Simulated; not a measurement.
**TaF3: density, localisation and related maps**

Input file:

```
crystal:
  lattice:
    - [3.9012, 0.146295, 0.0]
    - [0.146295, 3.9012, 0.0]
    - [0.0, 0.0, 3.9012]
  atoms:
    - { symbol: Ta, position: [0.0, 0.0, 0.0] }
    - { symbol: F, position: [0.5, 0.0, 0.0] }
    - { symbol: F, position: [0.0, 0.5, 0.0] }
    - { symbol: F, position: [0.0, 0.0, 0.5] }
basis:
  ecutwfc: 420
kpoints:
  mp_grid: { grid: [12, 12, 12] }
hamiltonian:
  xc: pbe
scf:
  occupations: { method: gaussian, width: 0.15 }
output:
  forces: true
  stress: true
  eigenvalues: true
  write_density: true
  write_potential: true
  elf: true
  volumetric_format: npy
```

Command:

```sh
dft run input.yaml --threads 1 --pin off --max-ram 2560MiB --backend cpu --events-out ev --progress --plain --runs-dir out
```

Below, planes, directions and counts refer to the conventional cell (a = 5.31 Å, b = 5.72 Å, c = 3.90 Å, α = 90.00°, β = 90.00°, γ = 90.00°).

Space group Cmmm; changed on purpose from its base cell (strain +0.0750 x Voigt [0, 0, 0, 0, 0, 1], atoms carried along); computed pressure about 25 GPa in this cell.

All numbers below come from DFT PBE, scalar-relativistic, plane waves, PAW.

In a PAW calculation such maps are meaningful between the atoms, not at the nuclei.

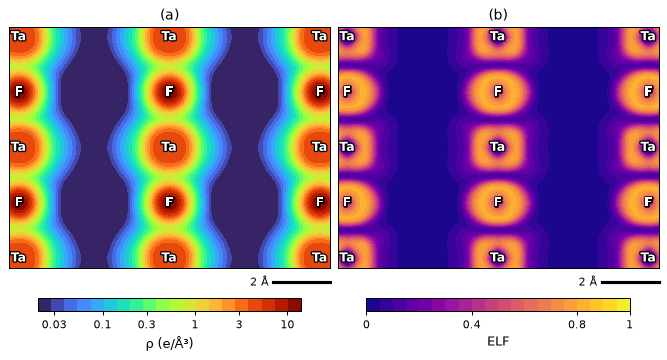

Figure 1. (a) valence electron density; (b) ELF on the (010) plane of the conventional cell.

### Describe what can be read from this map.

- The plane passes through Ta and F nuclei.
- Ta–F (1.95 Å): the density is about 0.79 e/Å³ at the midpoint; the ELF peaks at about 0.80 in the valence shell of F, 0.5 Å from its nucleus, and drops to about 0.10 between the two atoms: no localised pair shows between them.
- Between the atoms the lowest density in this plane is 0.002 e/Å³.
- The features right at Ta lie inside the PAW spheres, where the map follows smoothed inner orbitals and isn't to be read closely.

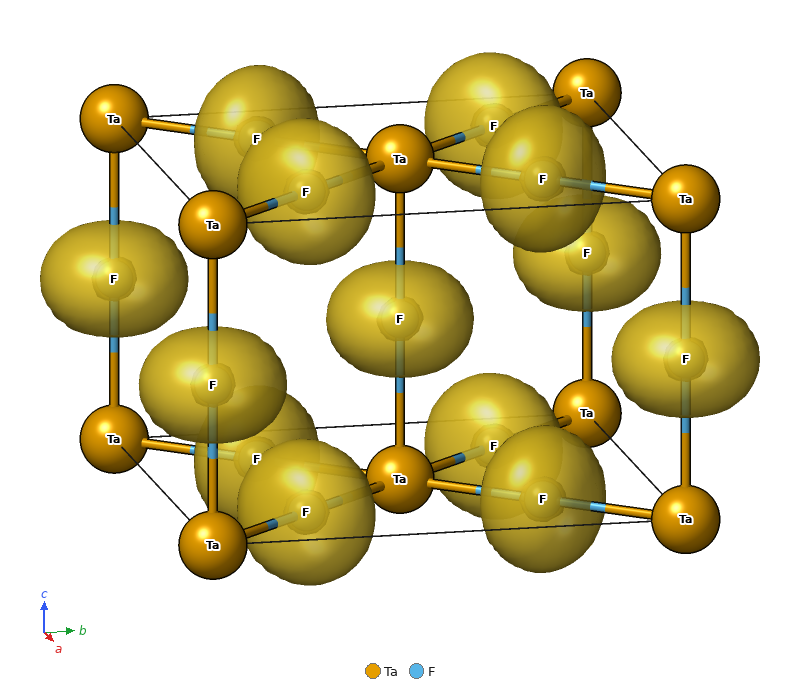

Figure 2. Isosurface of the ELF at 0.65 (yellow), seen slightly off an axis. Core shells and regions of very low density are left out. Sticks mark near contacts.

### Where are the electrons localised?

At this value the surface marks out six regions wrapped around F (the valence shell of each), counted in one cell of 8 atoms. Any copies at cell faces, edges or corners count once.

### Does the calculation make it a metal, or give it a gap?

It has no gap at the Fermi level in this calculation; for some compounds with open d or f shells that is a failure of the functional, or of the magnetic order tried, and not a property.

Cost: a run of the PBE single point behind this (4 atoms in its input) needed 26 s of wall time on one thread of Arm Neoverse V2, with a peak memory of 0.51 GiB. The host was shared with other jobs. The program was a development build.
